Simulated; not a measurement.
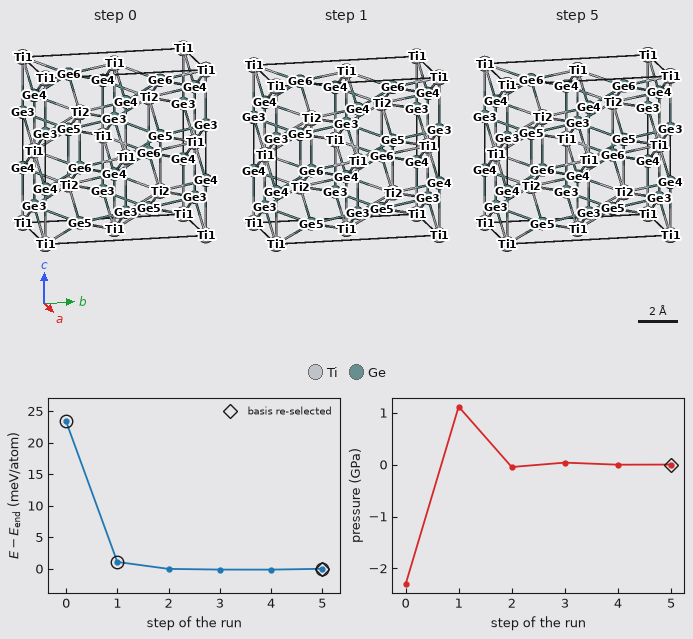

Frames of a relaxation of solid TiGe₂ (set up in Fddd), marked on the history of the run. Style: ball-and-stick. Shown: the conventional cell (4 times the calculation's cell), slightly off an axis. Lengths and directions refer to the drawn axes.

These are results of DFT PBE+D3(BJ), scalar-relativistic, plane waves, PAW, not measurements. Settings: plane-wave cutoff 420 eV; k-point mesh 10 × 10 × 10; occupations gaussian; smearing width 0.1 eV; no spin polarisation; cell and atoms relaxed; force threshold 0.005 eV/Å; at most 80 steps.

### Describe the path.

Over 4 accepted moves (5 points after the start) the energy falls by 23.4 meV per atom. The largest force component goes from 0.12 to 0.0027 eV/Å. Pressure: −2.31 GPa at the start and 0.00 GPa at the end. The SCF was repeated once at an unchanged geometry on a basis and grid sized afresh for the cell, which shifted the energy by 0.1 meV per atom at most. The largest moves relative to the cell, 0.010 Å, are those of Ge3, Ge4, Ge5 and Ge6. Ge6 goes along +c. Ti stays in place. The drawn cell changes as follows: a 5.030 → 4.986 Å (−0.9 %), b 8.594 → 8.737 Å (+1.7 %), c 8.864 → 8.510 Å (−4.0 %); the volume changes by −3.3 %. Among the contacts that change: Ti1–Ge3 2.952 → 2.824 Å, Ti1–Ge3 (another image) 2.918 → 2.874 Å, Ge3–Ge5 2.598 → 2.620 Å, Ti1–Ge5 2.596 → 2.610 Å. The space group stays Fddd (No. 70). Cost: 69 s on 2 threads of Intel(R) Xeon(R) 6975P-C (Granite Rapids), on a shared host, peak memory 0.9 GiB. From step 0 to 1: volume −4.2 %, energy −22.3 meV per atom. From step 1 to 5: volume +0.9 %, energy −1.1 meV per atom.
